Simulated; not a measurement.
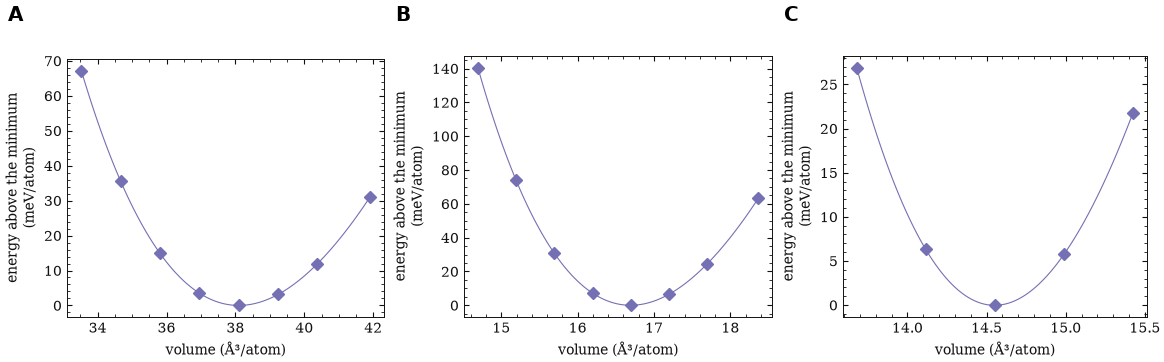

Each panel shows the energy above the minimum against volume for one of these solids: BaSn, Cmcm (No. 63); YPd₃, Pm-3m (No. 221); YSi₂Ni₂, I4/mmm (No. 139).

Method: third-order Birch-Murnaghan fit to density functional energies at scaled volumes of the given relaxed cell, shape and atoms relaxed at each volume; energies count from the fitted minimum; plane waves with PAW datasets, Γ-centred k mesh. Level: PBEsol, no spin polarisation.

Question: Match the panels to the solids.

Answer: A is BaSn (energy above the minimum from 0.0 meV/atom to 67.2 meV/atom, V0 38.1 Å³/atom, B0 31.1 GPa); B is YPd₃ (energy above the minimum from 0.0 meV/atom to 140.6 meV/atom, V0 16.69 Å³/atom, B0 146 GPa); C is YSi₂Ni₂ (energy above the minimum from 0.0 meV/atom to 26.9 meV/atom, V0 14.55 Å³/atom, B0 148 GPa).

For YSi₂Ni₂, limits of the calculation: no spin polarisation, a magnetic state may lie lower.

Run times: 21 of the runs behind this (inputs of 4 to 5 atoms) needed 1.7 s to 3.2 min of wall time each (median 53 s), on one thread of various AMD EPYC and Arm Neoverse processors. The hosts were shared, so the times are rough. The program was a development build.
